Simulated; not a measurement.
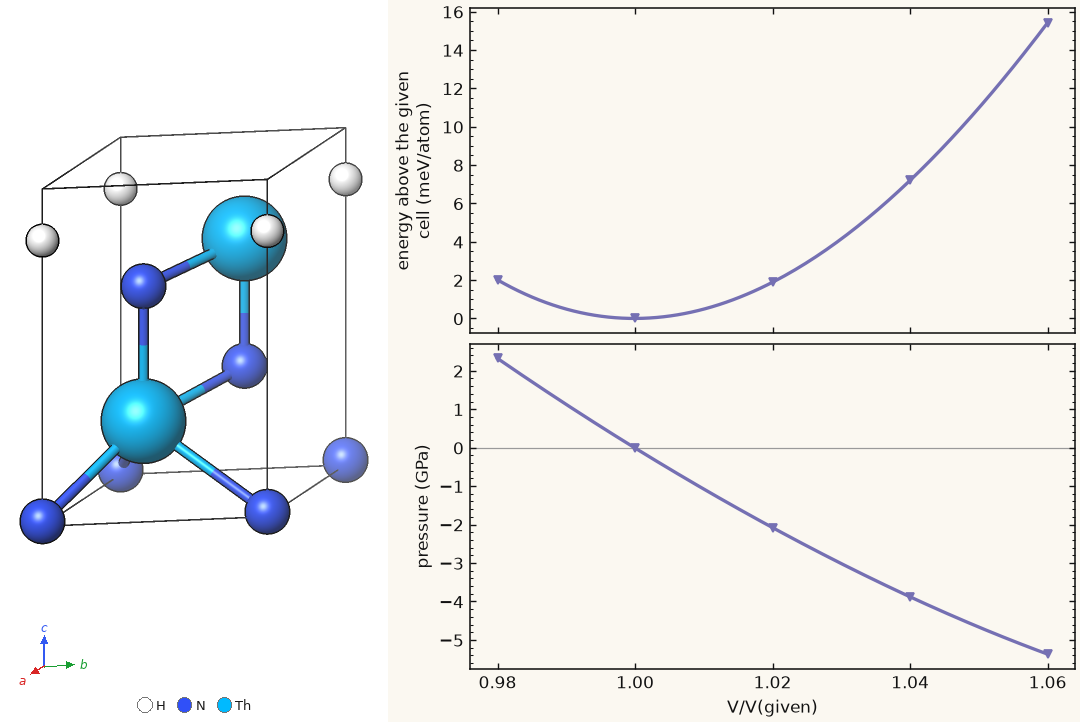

The picture above shows the energy above the given cell and pressure against V/V(given) for Th₂HN₃, space group P3m1 (No. 156). The conventional cell is drawn beside the plot.

Cell as given: a = 4.011 Å, b = 4.011 Å, c = 6.103 Å, α = 90.00°, β = 90.00°, γ = 120.00°; 6 atoms.

Computed with an electronic-structure code: plane-wave density functional theory, PAW datasets, Gaussian smearing 0.05 eV: equation of state, the given zero-pressure cell scaled in volume with shape and atoms relaxed (as far as symmetry leaves them free). Level: r2SCAN with D4, no spin polarisation. The state reached is without moments.

```json
{"setting": "exact exchange fraction", "value": "0"}
{"setting": "fraction rule", "value": "fixed"}
{"setting": "exchange screening", "value": "0 1/Å"}
{"setting": "wave cutoff", "value": "500 eV"}
{"setting": "k mesh", "value": "6×6×4"}
```

V(given) is 14.17 Å³/atom.

Q: At which V/V(given) is the energy above the given cell least?

A: The lowest computed point is at V/V(given) 1.00 (0.00 meV/atom), and no other minimum shows among the points.

Q: What does the pressure do across the range?

A: It falls from 2.32 GPa at V/V(given) 0.98 to −5.37 GPa at 1.06, and changes sign near 1.00.

Caveats: no spin-orbit coupling, which matters for these elements.

The computed values:

| V/V(given) | energy above the given cell (meV/atom) | pressure (GPa) |
| --- | --- | --- |
| 0.98 | 2.01 | 2.32 |
| 1.00 | 0.00 | −0.01 |
| 1.02 | 1.89 | −2.08 |
| 1.04 | 7.20 | −3.88 |
| 1.06 | 15.42 | −5.37 |

Timing: 5 of the runs behind this (inputs of 6 atoms) took 17 to 23 s of wall time each (median 21 s), on 8 threads of Arm Neoverse V1. Launch command: `dft run input.yaml --threads 8 --pin off --max-ram 12288MiB --backend cpu --events-out ev --progress --plain --runs-dir out`. The hosts were shared, and the program was a development build.
